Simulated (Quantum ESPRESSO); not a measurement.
## Electronic-structure run of Ge (part 1 of 2)

- system: Ge (2 atoms in the cell)
- method: Kohn-Sham DFT of a periodic cell, rPW86PBE with rVV10, PseudoDojo 0.4.1 SR PBE standard, no spin polarisation (Quantum ESPRESSO 7.5)

The structure derives from an entry of the Crystallography Open Database.

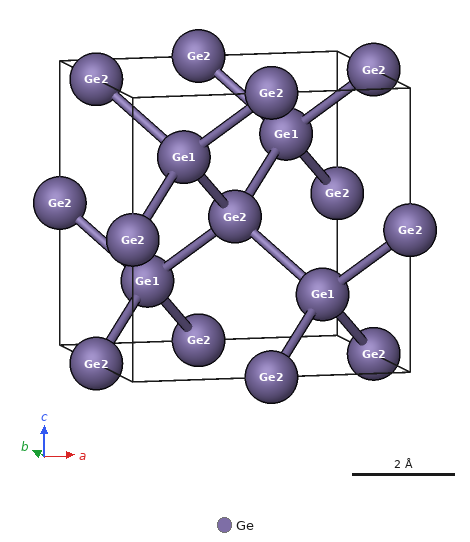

**Figure 1.** The structure as given in the input (ball-and-stick view of the cell 4 times as large as that of the calculation, set on its symmetry axes, seen slightly off an axis; atoms are numbered from 1 in the order of the input). An atom can appear more than once, as a periodic image. Near neighbours in the periodic cell (some may lie outside the picture): Ge has 4 Ge at 2.45 Å.

## The input
```
&CONTROL
  calculation = 'scf'
  prefix = 'pwscf'
  outdir = './tmp'
  pseudo_dir = './pseudo'
  tprnfor = .true.
  tstress = .true.
  disk_io = 'low'
/
&SYSTEM
  ibrav = 0
  nat = 2
  ntyp = 1
  ecutwfc = 78
  nbnd = 21
  input_dft = 'rvv10'
  occupations = 'smearing'
  smearing = 'fd'
  degauss = 0.00367493
/
&ELECTRONS
  conv_thr = 4d-10
  electron_maxstep = 120
  mixing_beta = 0.5
/
ATOMIC_SPECIES
Ge    72.6300 Ge.upf
CELL_PARAMETERS bohr
   0.0000000000    5.3458651312    5.3458651312
   5.3458651312    0.0000000000    5.3458651312
   5.3458651312    5.3458651312    0.0000000000
ATOMIC_POSITIONS bohr
Ge     8.0187976968    8.0187976968    8.0187976968
Ge     5.3458651312    5.3458651312    5.3458651312
K_POINTS automatic
8 8 8 0 0 0
```

## File pp_density.in
```
&INPUTPP
  prefix = 'pwscf'
  outdir = './tmp'
  filplot = 'density.dat'
  plot_num = 0
/
&PLOT
  nfile = 1
  filepp(1) = 'density.dat'
  iflag = 3
  output_format = 6
  fileout = 'density.cube'
/
```

## File pp_potential.in
```
&INPUTPP
  prefix = 'pwscf'
  outdir = './tmp'
  filplot = 'potential.dat'
  plot_num = 11
/
&PLOT
  nfile = 1
  filepp(1) = 'potential.dat'
  iflag = 3
  output_format = 6
  fileout = 'potential.cube'
/
```

## File pp_elf.in
```
&INPUTPP
  prefix = 'pwscf'
  outdir = './tmp'
  filplot = 'elf.dat'
  plot_num = 8
/
&PLOT
  nfile = 1
  filepp(1) = 'elf.dat'
  iflag = 3
  output_format = 6
  fileout = 'elf.cube'
/
```

## File bands.in
```
&CONTROL
  calculation = 'bands'
  prefix = 'pwscf'
  outdir = './tmp'
  pseudo_dir = './pseudo'
  disk_io = 'low'
  verbosity = 'high'
/
&SYSTEM
  ibrav = 0
  nat = 2
  ntyp = 1
  ecutwfc = 78
  nbnd = 21
  input_dft = 'rvv10'
  occupations = 'smearing'
  smearing = 'fd'
  degauss = 0.00367493
/
&ELECTRONS
  conv_thr = 1d-08
  electron_maxstep = 120
  mixing_beta = 0.5
  diago_full_acc = .true.
/
ATOMIC_SPECIES
Ge    72.6300 Ge.upf
CELL_PARAMETERS bohr
   0.0000000000    5.3458651312    5.3458651312
   5.3458651312    0.0000000000    5.3458651312
   5.3458651312    5.3458651312    0.0000000000
ATOMIC_POSITIONS bohr
Ge     8.0187976968    8.0187976968    8.0187976968
Ge     5.3458651312    5.3458651312    5.3458651312
K_POINTS crystal
60
 0.0000000000  0.0000000000  0.0000000000 1
 0.0625000000  0.0000000000  0.0625000000 1
 0.1250000000  0.0000000000  0.1250000000 1
 0.1875000000  0.0000000000  0.1875000000 1
 0.2500000000  0.0000000000  0.2500000000 1
 0.3125000000  0.0000000000  0.3125000000 1
 0.3750000000  0.0000000000  0.3750000000 1
 0.4375000000  0.0000000000  0.4375000000 1
 0.5000000000  0.0000000000  0.5000000000 1
 0.5000000000  0.0625000000  0.5625000000 1
 0.5000000000  0.1250000000  0.6250000000 1
 0.5000000000  0.1875000000  0.6875000000 1
 0.5000000000  0.2500000000  0.7500000000 1
 0.4375000000  0.3125000000  0.7500000000 1
 0.3750000000  0.3750000000  0.7500000000 1
 0.3375000000  0.3375000000  0.6750000000 1
 0.3000000000  0.3000000000  0.6000000000 1
 0.2625000000  0.2625000000  0.5250000000 1
 0.2250000000  0.2250000000  0.4500000000 1
 0.1875000000  0.1875000000  0.3750000000 1
 0.1500000000  0.1500000000  0.3000000000 1
 0.1125000000  0.1125000000  0.2250000000 1
 0.0750000000  0.0750000000  0.1500000000 1
 0.0375000000  0.0375000000  0.0750000000 1
 0.0000000000  0.0000000000  0.0000000000 1
 0.0625000000  0.0625000000  0.0625000000 1
 0.1250000000  0.1250000000  0.1250000000 1
 0.1875000000  0.1875000000  0.1875000000 1
 0.2500000000  0.2500000000  0.2500000000 1
 0.3125000000  0.3125000000  0.3125000000 1
 0.3750000000  0.3750000000  0.3750000000 1
 0.4375000000  0.4375000000  0.4375000000 1
 0.5000000000  0.5000000000  0.5000000000 1
 0.5250000000  0.4500000000  0.5250000000 1
 0.5500000000  0.4000000000  0.5500000000 1
 0.5750000000  0.3500000000  0.5750000000 1
 0.6000000000  0.3000000000  0.6000000000 1
 0.6250000000  0.2500000000  0.6250000000 1
 0.5833333333  0.2500000000  0.6666666667 1
 0.5416666667  0.2500000000  0.7083333333 1
 0.5000000000  0.2500000000  0.7500000000 1
 0.5000000000  0.2857142857  0.7142857143 1
 0.5000000000  0.3214285714  0.6785714286 1
 0.5000000000  0.3571428571  0.6428571429 1
 0.5000000000  0.3928571429  0.6071428571 1
 0.5000000000  0.4285714286  0.5714285714 1
 0.5000000000  0.4642857143  0.5357142857 1
 0.5000000000  0.5000000000  0.5000000000 1
 0.4821428571  0.4821428571  0.5357142857 1
 0.4642857143  0.4642857143  0.5714285714 1
 0.4464285714  0.4464285714  0.6071428571 1
 0.4285714286  0.4285714286  0.6428571429 1
 0.4107142857  0.4107142857  0.6785714286 1
 0.3928571429  0.3928571429  0.7142857143 1
 0.3750000000  0.3750000000  0.7500000000 1
 0.6250000000  0.2500000000  0.6250000000 1
 0.5937500000  0.1875000000  0.5937500000 1
 0.5625000000  0.1250000000  0.5625000000 1
 0.5312500000  0.0625000000  0.5312500000 1
 0.5000000000  0.0000000000  0.5000000000 1
```

Machine: 1 thread of AMD EPYC (Zen 3), 24 GiB of memory available, shared host.

Launched with:
```bash
OMP_NUM_THREADS=1 pw.x -in pw.in > pw.out
OMP_NUM_THREADS=1 pp.x -in pp_density.in > pp_density.out
OMP_NUM_THREADS=1 pp.x -in pp_potential.in > pp_potential.out
OMP_NUM_THREADS=1 pp.x -in pp_elf.in > pp_elf.out
OMP_NUM_THREADS=1 pw.x -in bands.in > bands.out
```

## The program's output
```
This program is part of the open-source Quantum ESPRESSO suite
     for quantum simulation of materials; please cite
         "P. Giannozzi et al., J. Phys.:Condens. Matter 21 395502 (2009);
         "P. Giannozzi et al., J. Phys.:Condens. Matter 29 465901 (2017);
         "P. Giannozzi et al., J. Chem. Phys. 152 154105 (2020);
          URL
     in publications or presentations arising from this work. More details at

     IMPORTANT: XC functional enforced from input :
     Exchange-correlation= RVV10
                           (   1   4  13   4  26   0   0)
     Any further DFT definition will be discarded
     Please, verify this is what you really want

     Message from routine setup:
     using ibrav=0 with symmetry is DISCOURAGED, use correct ibrav instead

     G-vector sticks info
     --------------------
     sticks:   dense  smooth     PW     G-vecs:    dense   smooth      PW
     Sum        1237    1237    361                28475    28475    4573

     Using Slab Decomposition

     bravais-lattice index     =            0
     lattice parameter (alat)  =       7.5602  a.u.
     unit-cell volume          =     305.5512 (a.u.)^3
     number of atoms/cell      =            2
     number of atomic types    =            1
     number of electrons       =        28.00
     number of Kohn-Sham states=           21
     kinetic-energy cutoff     =      78.0000  Ry
     charge density cutoff     =     312.0000  Ry
     scf convergence threshold =      4.0E-10
     mixing beta               =       0.5000
     number of iterations used =            8  plain     mixing
     Exchange-correlation= RVV10
                           (   1   4  13   4  26   0   0)

     celldm(1)=   7.560195  celldm(2)=   0.000000  celldm(3)=   0.000000
     celldm(4)=   0.000000  celldm(5)=   0.000000  celldm(6)=   0.000000

     crystal axes: (cart. coord. in units of alat)
               a(1) = (   0.000000   0.707107   0.707107 )
               a(2) = (   0.707107   0.000000   0.707107 )
               a(3) = (   0.707107   0.707107   0.000000 )

     reciprocal axes: (cart. coord. in units 2 pi/alat)
               b(1) = ( -0.707107  0.707107  0.707107 )
               b(2) = (  0.707107 -0.707107  0.707107 )
               b(3) = (  0.707107  0.707107 -0.707107 )

     PseudoPot. # 1 for Ge read from file:
     Ge.upf
     Pseudo is Norm-conserving + core correction, Zval = 14.0
     Generated using ONCVPSP code by D. R. Hamann
     Using radial grid of 1560 points,  6 beta functions with:
                l(1) =   0
                l(2) =   0
                l(3) =   1
                l(4) =   1
                l(5) =   2
                l(6) =   2

     atomic species   valence    mass     pseudopotential
     Ge               14.00    72.63000     Ge( 1.00)

     48 Sym. Ops., with inversion, found (24 have fractional translation)

   Cartesian axes

     site n.     atom                  positions (alat units)
         1        Ge     tau(   1) = (   1.0606602   1.0606602   1.0606602  )
         2        Ge     tau(   2) = (   0.7071068   0.7071068   0.7071068  )

     number of k points=    29  Fermi-Dirac smearing, width (Ry)=  0.0037
                       cart. coord. in units 2pi/alat
        k(    1) = (   0.0000000   0.0000000   0.0000000), wk =   0.0039062
        k(    2) = (   0.0883883   0.0883883  -0.0883883), wk =   0.0312500
        k(    3) = (   0.1767767   0.1767767  -0.1767767), wk =   0.0312500
        k(    4) = (   0.2651650   0.2651650  -0.2651650), wk =   0.0312500
        k(    5) = (  -0.3535534  -0.3535534   0.3535534), wk =   0.0156250
        k(    6) = (   0.1767767   0.0000000   0.0000000), wk =   0.0234375
        k(    7) = (   0.2651650   0.0883883  -0.0883883), wk =   0.0937500
        k(    8) = (   0.3535534   0.1767767  -0.1767767), wk =   0.0937500
        k(    9) = (  -0.2651650  -0.4419417   0.4419417), wk =   0.0937500
        k(   10) = (  -0.1767767  -0.3535534   0.3535534), wk =   0.0937500
        k(   11) = (  -0.0883883  -0.2651650   0.2651650), wk =   0.0937500
        k(   12) = (   0.0000000  -0.1767767   0.1767767), wk =   0.0468750
        k(   13) = (   0.3535534   0.0000000   0.0000000), wk =   0.0234375
        k(   14) = (   0.4419417   0.0883883  -0.0883883), wk =   0.0937500
        k(   15) = (  -0.1767767  -0.5303301   0.5303301), wk =   0.0937500
        k(   16) = (  -0.0883883  -0.4419417   0.4419417), wk =   0.0937500
        k(   17) = (   0.0000000  -0.3535534   0.3535534), wk =   0.0468750
        k(   18) = (   0.5303301  -0.0000000   0.0000000), wk =   0.0234375
        k(   19) = (  -0.0883883  -0.6187184   0.6187184), wk =   0.0937500
        k(   20) = (   0.0000000  -0.5303301   0.5303301), wk =   0.0468750
        k(   21) = (  -0.7071068   0.0000000   0.0000000), wk =   0.0117188
        k(   22) = (   0.3535534   0.1767767   0.0000000), wk =   0.0937500
        k(   23) = (  -0.2651650  -0.4419417   0.6187184), wk =   0.1875000
        k(   24) = (  -0.1767767  -0.3535534   0.5303301), wk =   0.0937500
        k(   25) = (  -0.1767767  -0.5303301   0.7071068), wk =   0.0937500
        k(   26) = (  -0.0883883  -0.4419417   0.6187184), wk =   0.1875000
        k(   27) = (   0.0000000  -0.3535534   0.5303301), wk =   0.0937500
        k(   28) = (  -0.7071068   0.1767767  -0.0000000), wk =   0.0468750
        k(   29) = (  -0.7071068   0.3535534   0.0000000), wk =   0.0234375

     Dense  grid:    28475 G-vectors     FFT dimensions: (  48,  48,  48)

     Initial potential from superposition of free atoms

     starting charge      27.9984, renormalised to      28.0000

Carrying out rVV10 run using the following parameters:
Nqs =      20    Nr_points =    1024   r_max =   100.000
b_value =  6.30000    beta =  0.00901
     q_mesh =  0.00010000  0.00030000  0.00058939  0.00100810
               0.00161396  0.00249058  0.00375900  0.00559430
               0.00824984  0.01209221  0.01765183  0.02569619
               0.03733578  0.05417739  0.07854596  0.11380545
               0.16482331  0.23864234  0.34545298  0.50000000

Gradients computed in Reciprocal space

     Starting wfcs are   18 randomized atomic wfcs +    3 random wfcs

     Self-consistent Calculation

     iteration #  1     ecut=    78.00 Ry     beta= 0.50
     Davidson diagonalization with overlap
     ethr =  1.00E-02,  avg # of iterations =  5.7

     Threshold (ethr) on eigenvalues was too large:
     Diagonalizing with lowered threshold

     Davidson diagonalization with overlap
     ethr =  1.33E-04,  avg # of iterations =  3.5

     total energy              =    -357.66903388 Ry
     estimated scf accuracy    <       0.03791592 Ry

     iteration #  2     ecut=    78.00 Ry     beta= 0.50
     Davidson diagonalization with overlap
     ethr =  1.35E-04,  avg # of iterations =  1.1

     total energy              =    -357.66834958 Ry
     estimated scf accuracy    <       0.00662848 Ry

     iteration #  3     ecut=    78.00 Ry     beta= 0.50
     Davidson diagonalization with overlap
     ethr =  2.37E-05,  avg # of iterations =  4.3

     total energy              =    -357.66891412 Ry
     estimated scf accuracy    <       0.00011726 Ry

     iteration #  4     ecut=    78.00 Ry     beta= 0.50
     Davidson diagonalization with overlap
     ethr =  4.19E-07,  avg # of iterations =  3.6

     total energy              =    -357.66892616 Ry
     estimated scf accuracy    <       0.00001059 Ry

     iteration #  5     ecut=    78.00 Ry     beta= 0.50
     Davidson diagonalization with overlap
     ethr =  3.78E-08,  avg # of iterations =  2.0

     total energy              =    -357.66892717 Ry
     estimated scf accuracy    <       0.00000011 Ry

     iteration #  6     ecut=    78.00 Ry     beta= 0.50
     Davidson diagonalization with overlap
     ethr =  4.09E-10,  avg # of iterations =  2.9

     total energy              =    -357.66892721 Ry
     estimated scf accuracy    <          8.2E-09 Ry

     iteration #  7     ecut=    78.00 Ry     beta= 0.50
     Davidson diagonalization with overlap
     ethr =  2.93E-11,  avg # of iterations =  2.2

     total energy              =    -357.66892721 Ry
     estimated scf accuracy    <          8.1E-10 Ry

     iteration #  8     ecut=    78.00 Ry     beta= 0.50
     Davidson diagonalization with overlap
     ethr =  2.90E-12,  avg # of iterations =  2.0

     End of self-consistent calculation

          k = 0.0000 0.0000 0.0000 (  3527 PWs)   bands (ev):

   -15.2924 -15.2924 -15.2924 -15.2595 -15.2595 -15.0461 -15.0461 -15.0461
   -15.0355 -15.0355  -3.2585   9.3773   9.5447   9.5447   9.5447  12.1210
    12.1210  12.1210  15.8339  19.1146  19.1146

          k = 0.0884 0.0884-0.0884 (  3575 PWs)   bands (ev):

   -15.3008 -15.3008 -15.2899 -15.2478 -15.2478 -15.0594 -15.0594 -15.0490
   -15.0240 -15.0240  -3.0689   7.1235   9.2146   9.2146  10.4923  12.5637
    12.5637  12.9895  16.7841  18.1967  18.1967

          k = 0.1768 0.1768-0.1768 (  3584 PWs)   bands (ev):

   -15.3110 -15.3110 -15.2839 -15.2306 -15.2306 -15.0737 -15.0737 -15.0561
   -15.0131 -15.0131  -2.5191   4.7819   8.6723   8.6723  10.1302  13.1939
    13.1939  15.0817  17.4923  17.9382  17.9382

          k = 0.2652 0.2652-0.2652 (  3567 PWs)   bands (ev):

   -15.3159 -15.3159 -15.2777 -15.2202 -15.2202 -15.0814 -15.0814 -15.0634
   -15.0073 -15.0073  -1.7149   2.8413   8.2871   8.2871   9.7653  13.3499
    13.3499  16.7225  17.7442  19.0979  19.0979

          k =-0.3536-0.3536 0.3536 (  3582 PWs)   bands (ev):
```

The Quantum ESPRESSO run behind this (2 atoms in its input) took 71 s of wall time on one thread of AMD EPYC 7B13 (Zen 3). The machine was shared, so the time is rough.
